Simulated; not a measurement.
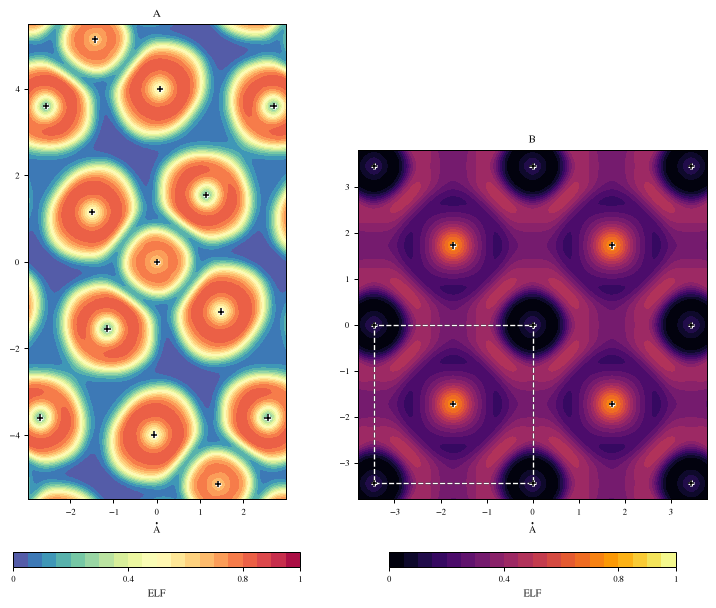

The electron localisation function of 2 systems, each on a plane through atoms (crosses mark nuclei in the plane).

These are results of an electronic-structure code, DFT PBEsol, scalar-relativistic, plane waves, PAW, not measurements.

System 1: AlNi3, the (100) plane of the conventional cell. Space group Pm-3m; a structure from a database of computed crystals, not necessarily the ambient phase; changed on purpose from its base cell (equal strain along all axes, cell held, atoms relaxed: -2.0 %); computed pressure about 14 GPa in this cell; spin-polarised.

System 2: VO2, the (11̄0) plane of the conventional cell. Space group P2₁/c; a cell that goes back to a database of computed crystals (as listed there, or changed since), not necessarily the ambient phase; spin-polarised.

Which map belongs to which system?

Panel A is system 2, VO2: the plane holds V and O. V–O (1.92 Å): the ELF peaks at about 0.85 in the valence shell of O, 0.6 Å from its nucleus, and is about 0.20 at the midpoint: no localised pair shows between them. Panel B is system 1, AlNi3: the plane holds Al and Ni. Al–Ni (2.44 Å): the ELF is about 0.35 at the midpoint.

Wall-clock times: PBEsol single point (4 atoms), 22 s on one thread of Intel Xeon Platinum 8488C (Sapphire Rapids); PBEsol relaxation (6 atoms), 71 s on one thread of AMD EPYC 9R45 (Zen 5). Each time covers all that its run computed. The hosts were shared, so the times are rough. The program was a development build.
